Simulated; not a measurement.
## Rh: a changed input and its effect

System: Rh (P-1, 6 atoms in the cell).
Method of run 1: DFT PBE, scalar-relativistic, plane waves, PAW, PAW set soft_1, no spin polarisation.

The structure derives from an entry of the Crystallography Open Database. Text and figures count atoms from 1; the logs count them from 0 in places.

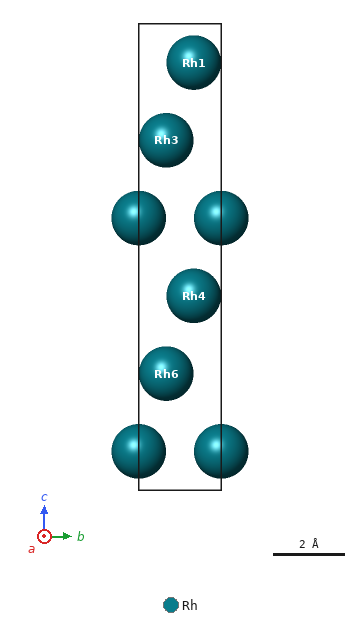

**Figure 1.** The input geometry (spheres-only view of the cell of the calculation, set on other vectors, along the a axis; atoms are numbered from 1 in the order of the input). An atom can appear more than once, as a periodic image.

## Input, run 1
```yaml
crystal:
  lattice:
    - [1.9150524219, -1.9150524219, 0.0]
    - [1.9150524219, 0.0, -1.9150524219]
    - [8.2985604951, 7.0218588805, 7.6602096878]
  atoms:
    - { symbol: Rh, position: [0.6388944444, 0.6666666667, 0.0833166667] }
    - { symbol: Rh, position: [-0.30555, 0.0, 0.91665] }
    - { symbol: Rh, position: [0.2500055556, 0.3333333333, 0.2499833333] }
    - { symbol: Rh, position: [0.4722277778, 0.6666666667, 0.5833166667] }
    - { symbol: Rh, position: [-0.1388833333, 0.0, 0.41665] }
    - { symbol: Rh, position: [0.0833388889, 0.3333333333, 0.7499833333] }
basis:
  ecutwfc: 420
kpoints:
  mp_grid: { grid: [18, 18, 4] }
hamiltonian:
  xc: pbe
  pseudopotentials: { kind: paw, paw: { folder: soft_1 } }
scf:
  occupations: { method: gaussian, width: 0.15 }
output:
  forces: true
  stress: true
  eigenvalues: true
```

Launched with:
```bash
dft run input.yaml --threads 2 --pin off --max-ram 4096MiB --backend cpu --events-out ev --progress --plain --runs-dir out
```

Hardware: 2 threads of Arm Neoverse N1, 98 GiB of memory available, shared host.

## Output, shortened to warnings, some set-up lines, iterations and results (run 1)
```
Basis set: ecut = 420 eV, 1681 PW (Γ), exchange–correlation on 40×40×180 points (8 copies of the dense FFT grid, shifted against one another)
Symmetry: 2 space group operations
k-points: 652 of 1296
Initial density: superposition of atomic densities (chi_scale 0.1, normalization cell)
[...]
SCF iter   1: F=—  HF=-38419.956355 eV  |F-HF|=—  |Δ(HF+E_count)|=         —  Δρ=1.08e-1  dr2=9.64e0  ethr=3.10e-3  ⟨swp⟩=5.0  Hψ=121297  notcnv=0  defer=42
SCF iter   2: F=—  HF=-38417.723278 eV  |F-HF|=—  |Δ(HF+E_count)|=    2.23e0  Δρ=5.04e-2  dr2=2.04e0  ethr=3.10e-3  ⟨swp⟩=2.0  Hψ=68899  notcnv=0  defer=1408
SCF iter   3: F=—  HF=-38417.212286 eV  |F-HF|=—  |Δ(HF+E_count)|=   5.11e-1  Δρ=9.83e-3  dr2=3.97e-2  ethr=2.00e-3  ⟨swp⟩=2.0  Hψ=61708  notcnv=0  defer=1408
SCF iter   4: F=—  HF=-38417.214571 eV  |F-HF|=—  |Δ(HF+E_count)|=   2.28e-3  Δρ=1.35e-3  dr2=1.61e-3  ethr=3.89e-5  ⟨swp⟩=2.0  Hψ=66583  notcnv=0  defer=1384
SCF iter   5: F=—  HF=-38417.214642 eV  |F-HF|=—  |Δ(HF+E_count)|=   7.18e-5  Δρ=3.78e-4  dr2=1.11e-4  ethr=1.58e-6  ⟨swp⟩=2.0  Hψ=55072  notcnv=0  defer=1384
SCF iter   6: F=—  HF=-38417.214658 eV  |F-HF|=—  |Δ(HF+E_count)|=   1.53e-5  Δρ=9.37e-5  dr2=5.63e-6  ethr=1.09e-7  ⟨swp⟩=1.0  Hψ=39008  notcnv=0  defer=1384
SCF iter   7: F=—  HF=-38417.214757 eV  |F-HF|=—  |Δ(HF+E_count)|=   9.95e-5  Δρ=2.06e-5  dr2=2.93e-7  ethr=5.52e-9  ⟨swp⟩=1.6  Hψ=54605  notcnv=0  defer=1384
SCF iter   8: F=-38417.214757 eV  HF=-38417.214757 eV  |F-HF|=4.87e-9  |Δ(HF+E_count)|=   4.64e-8  Δρ=3.87e-6  dr2=9.59e-9  ethr=9.80e-11  ⟨swp⟩=8.8  Hψ=134420  notcnv=0
SCF 1 converged in 8 iterations: F = -38417.214757 eV  dr2 = 9.59e-9
SCF converged after 8 iterations
Free energy (F): -38417.214757 eV
Harris-Foulkes:  -38417.214757 eV  (|F-HF|=4.87e-9)
Internal energy: -38417.118266 eV  (E = F + TS)
E sigma→0 (E₀):  -38417.166512 eV
Entropy (-TS):   -0.096491 eV (-16.082 meV/atom)
Fermi energy:    21.806073 eV
--- Per-component energies (eV) ---
  E_band       = -562.263255
  E_kinetic    = 3222.450928
  E_local      = -9010.924660  (includes V_loc(G=0)·N_el)
  E_nonlocal   = 1789.698291
  E_hartree    = 3344.510229
  E_xc         = -1210.323952
  E_vxc        = -1518.790137  (∫ρ·V_xc dr)
  E_paw        = -21619.987060  (= ΣΔE_a)
  E_vpaw       = -1733.713256  (= ΣTr[D̂ρ^β])
  E_aug_tail   = 0.000558  (compensation charges beyond the density's cutoff)
  E_ewald      = -14932.542600
  E_smearing   = -0.096491  (= −TS)
  E_closure    = -0.000000  (closes the sum)
  Σ components = -38417.214757   (vs F -38417.214757, Δ=0.00e0)
--- Forces (eV/Å), atoms counted from 1 ---
  atom   1  Rh     0.37411518     0.88458731     1.50012206
  atom   2  Rh    -0.37411518    -0.88458731    -1.50012206
  atom   3  Rh    -0.05367960     0.04699362    -0.00572292
  atom   4  Rh     0.04793758    -0.01486081    -0.03174207
  atom   5  Rh    -0.04793758     0.01486081     0.03174207
  atom   6  Rh     0.05367960    -0.04699362     0.00572292
  max |Σ_I F_I| component: 1.73e-18 eV/Å
--- Stress (GPa, compression-positive) ---
       -1.067576       0.300439       1.213367
        0.300439       3.087235       4.220438
        1.213367       4.220438       6.033119
  P = ⅓ Tr σ = 2.6843 GPa (26.843 kbar)
```

The input of run 2 differs as follows (lines with − go, lines with + come):
```diff
-basis:
-  ecutwfc: 420
+  dispersion: d4
+accuracy: high
```

What does this change do to the results?

The total energies belong to different models, so their difference says nothing on which is more stable or more accurate. The pressure goes from 2.68 to −5.89 GPa. The SCF takes 11 iterations against 8. On the same kind of shared host run 2 took about 1.4 times as long.

## Output, shortened to warnings, some set-up lines, iterations and results (run 2)
```
Basis set: ecut = 420 eV, 1681 PW (Γ), exchange–correlation on 48×48×216 points (8 copies of the dense FFT grid, shifted against one another)
Symmetry: 2 space group operations
k-points: 652 of 1296
Initial density: superposition of atomic densities (chi_scale 0.1, normalization cell)
[...]
SCF iter   1: F=—  HF=-38424.928487 eV  |F-HF|=—  |Δ(HF+E_count)|=         —  Δρ=1.08e-1  dr2=9.64e0  ethr=3.10e-3  ⟨swp⟩=5.0  Hψ=121207  notcnv=0  defer=41
SCF iter   2: F=—  HF=-38422.695817 eV  |F-HF|=—  |Δ(HF+E_count)|=    2.23e0  Δρ=5.04e-2  dr2=2.04e0  ethr=3.10e-3  ⟨swp⟩=2.0  Hψ=68900  notcnv=0  defer=1408
SCF iter   3: F=—  HF=-38422.184771 eV  |F-HF|=—  |Δ(HF+E_count)|=   5.11e-1  Δρ=9.83e-3  dr2=3.97e-2  ethr=2.00e-3  ⟨swp⟩=2.0  Hψ=61707  notcnv=0  defer=1408
SCF iter   4: F=—  HF=-38422.187038 eV  |F-HF|=—  |Δ(HF+E_count)|=   2.27e-3  Δρ=1.35e-3  dr2=1.61e-3  ethr=3.89e-5  ⟨swp⟩=2.0  Hψ=66740  notcnv=0  defer=1384
SCF iter   5: F=—  HF=-38422.187110 eV  |F-HF|=—  |Δ(HF+E_count)|=   7.23e-5  Δρ=3.78e-4  dr2=1.11e-4  ethr=1.57e-6  ⟨swp⟩=2.0  Hψ=55093  notcnv=0  defer=1384
SCF iter   6: F=—  HF=-38422.187126 eV  |F-HF|=—  |Δ(HF+E_count)|=   1.60e-5  Δρ=9.35e-5  dr2=5.61e-6  ethr=1.09e-7  ⟨swp⟩=1.0  Hψ=39008  notcnv=0  defer=1384
SCF iter   7: F=—  HF=-38422.187132 eV  |F-HF|=—  |Δ(HF+E_count)|=   5.30e-6  Δρ=2.09e-5  dr2=3.08e-7  ethr=5.50e-9  ⟨swp⟩=1.6  Hψ=56384  notcnv=0  defer=1384
SCF iter   8: F=-38422.187132 eV  HF=-38422.187132 eV  |F-HF|=5.02e-9  |Δ(HF+E_count)|=   4.73e-8  Δρ=3.91e-6  dr2=9.72e-9  ethr=9.80e-11  ⟨swp⟩=8.8  Hψ=134235  notcnv=0
SCF iter   9: F=—  HF=-38422.187132 eV  |F-HF|=—  |Δ(HF+E_count)|=  3.93e-10  Δρ=1.14e-6  dr2=1.58e-9  ethr=9.53e-12  ⟨swp⟩=2.5  Hψ=66529  notcnv=0
SCF iter  10: F=—  HF=-38422.187132 eV  |F-HF|=—  |Δ(HF+E_count)|=  7.28e-11  Δρ=3.34e-7  dr2=5.23e-10  ethr=1.54e-12  ⟨swp⟩=2.0  Hψ=61890  notcnv=0
SCF iter  11: F=-38422.187132 eV  HF=-38422.187132 eV  |F-HF|=7.28e-11  |Δ(HF+E_count)|=  1.46e-11  Δρ=1.13e-7  dr2=7.52e-11  ethr=1.00e-12  ⟨swp⟩=2.0  Hψ=114973  notcnv=0
SCF 1 converged in 11 iterations: F = -38422.187132 eV  dr2 = 7.52e-11
SCF converged after 11 iterations
Free energy (F): -38422.187132 eV
Harris-Foulkes:  -38422.187132 eV  (|F-HF|=7.28e-11)
Internal energy: -38422.090641 eV  (E = F + TS)
E sigma→0 (E₀):  -38422.138886 eV
Entropy (-TS):   -0.096491 eV (-16.082 meV/atom)
Fermi energy:    21.806090 eV
--- Per-component energies (eV) ---
  E_band       = -562.261299
  E_kinetic    = 3222.450164
  E_local      = -9010.919086  (includes V_loc(G=0)·N_el)
  E_nonlocal   = 1789.696263
  E_hartree    = 3344.506506
  E_xc         = -1210.324048
  E_vxc        = -1518.790276  (∫ρ·V_xc dr)
  E_paw        = -21619.986023  (= ΣΔE_a)
  E_vpaw       = -1733.711760  (= ΣTr[D̂ρ^β])
  E_aug_tail   = 0.000558  (compensation charges beyond the density's cutoff)
  E_ewald      = -14932.542600
  E_disp       = -4.972374  (pairwise vdW)
  E_smearing   = -0.096491  (= −TS)
  E_closure    = 0.000000  (closes the sum)
  Σ components = -38422.187132   (vs F -38422.187132, Δ=0.00e0)
--- Forces (eV/Å), atoms counted from 1 ---
  atom   1  Rh     0.37519909     0.88566091     1.50124906
  atom   2  Rh    -0.37519909    -0.88566091    -1.50124906
  atom   3  Rh    -0.05373370     0.04699547    -0.00590584
  atom   4  Rh     0.04796809    -0.01484944    -0.03171722
  atom   5  Rh    -0.04796809     0.01484944     0.03171722
  atom   6  Rh     0.05373370    -0.04699547     0.00590584
  max |Σ_I F_I| component: 8.67e-19 eV/Å
--- Stress (GPa, compression-positive) ---
       -9.646952       0.293512       1.223907
        0.293512      -5.468128       4.209060
        1.223907       4.209060      -2.544068
  P = ⅓ Tr σ = -5.8864 GPa (-58.864 kbar)
```

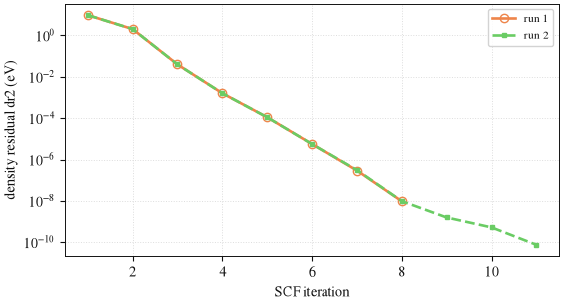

**Figure 2.** Convergence of the two runs: density residual dr2 against the SCF iteration. Run 1 takes 8 iterations in all, and run 2 takes 11.

## The two runs side by side

```tsv
quantity	run 1	run 2
outcome	converged	converged
free energy per atom (eV)	−6402.8691	−6403.6979
energy per atom, smearing taken to zero (eV)	−6402.8611	−6403.6898
gap on the mesh (eV)	0.00	0.00
pressure (GPa)	2.68	−5.89
largest force (eV/Å)	1.781	1.783
SCF iterations	8	11
irreducible k-points	652	652
plane waves at Γ	1681	1681
wall time (shared host)	2.4 min	3.5 min
```
